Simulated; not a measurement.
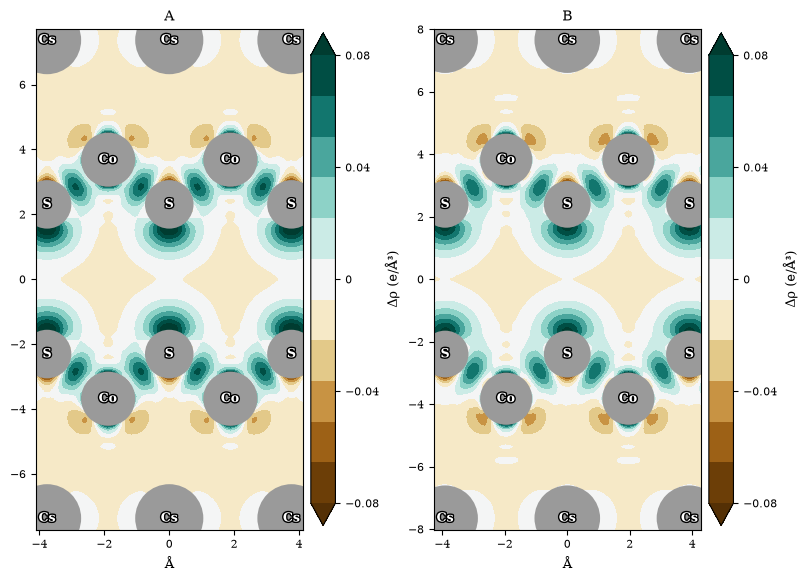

CsCo2S2: deformation density on the (100) plane of the conventional cell at two volumes, with the same fractional coordinates and one colour scale. Grey discs cover the cores.

Space group I4/mmm; not relaxed (largest force 0.7 eV/Å); spin-polarised. The cell comes from a database of computed structures, not from a measurement.

All numbers below come from DFT PBE, scalar-relativistic, plane waves, PAW.

### How do the two volumes compare, and how does the bonding charge respond?

B is the larger cell: B has 112 % of the volume of A. From A to B, Co–S goes from 2.33 to 2.42 Å, and Δρ at its midpoint from +0.06 to +0.05 e/Å³. The pressure is −1.9 GPa in A and −5.7 GPa in B. Bader charges in A: Cs +0.76, Co +0.55 and S −0.93 e; in B: Cs +0.78, Co +0.61 and S −1.00 e. The rearranged charge is 0.15 e an atom in A and 0.16 e in B. The net moment is 4.16 μB a cell in A and 4.95 μB in B. The scaled cell isn't relaxed: forces reach 0.9 eV/Å.

Run times: of two timed runs behind this (inputs of 5 atoms), the shorter needed 80 s of wall time and the longer 82 s, on 2 threads of Arm Neoverse N1. The hosts were shared, so the times are rough. The program was a development build.
